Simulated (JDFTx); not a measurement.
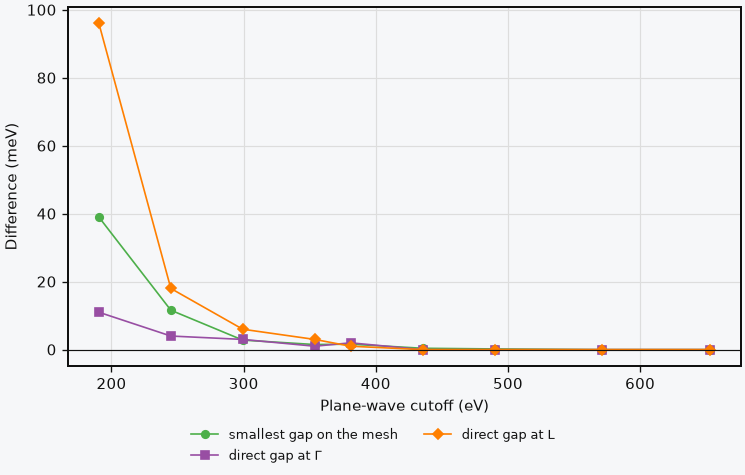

Gaps of diamond-type Si, space group Fd-3m, 2 atoms in the primitive cell (cubic a = 5.444 Å) as the plane-wave cutoff is raised, all else fixed. The plot shows differences from the last run. Method: PBEsol, PseudoDojo-SR-PBEsol-0.4.1-standard, no spin polarisation, no spin-orbit coupling, 8×8×8 k mesh, Fermi-Dirac smearing of 0.05 eV (JDFTx 1.7.0 (patched build)).

How well are these gaps converged with the plane-wave cutoff?

The smallest gap on the mesh starts +39 meV from the last run and stays within 10 meV of it from 299.3 eV on. The direct gap at Γ starts +11 meV from the last run and stays within 10 meV of it from 244.9 eV on. The direct gap at L starts +96 meV from the last run and stays within 10 meV of it from 299.3 eV on.

| plane-wave cutoff | smallest gap on the mesh (eV) | direct gap at Γ (eV) | direct gap at L (eV) |
| --- | --- | --- | --- |
| 190.5 eV | 0.557 | 2.521 | 2.726 |
| 244.9 eV | 0.529 | 2.514 | 2.648 |
| 299.3 eV | 0.521 | 2.513 | 2.636 |
| 353.7 eV | 0.519 | 2.511 | 2.633 |
| 381 eV | 0.520 | 2.512 | 2.631 |
| 435.4 eV | 0.518 | 2.510 | 2.630 |
| 489.8 eV | 0.518 | 2.510 | 2.630 |
| 571.4 eV | 0.518 | 2.510 | 2.630 |
| 653.1 eV | 0.518 | 2.510 | 2.630 |

The empty levels aren't tightly converged. LDA, GGA and most meta-GGA functionals understate gaps.

Timing: 9 timed runs behind this took 3.9 to 29 s of wall time each (median 14 s), on one thread of Intel Xeon Platinum 8259CL (Skylake/Cascade Lake). Launch command: `jdftx -c 1 -i Si.in -o Si.out`. The hosts were shared, so the times are rough.
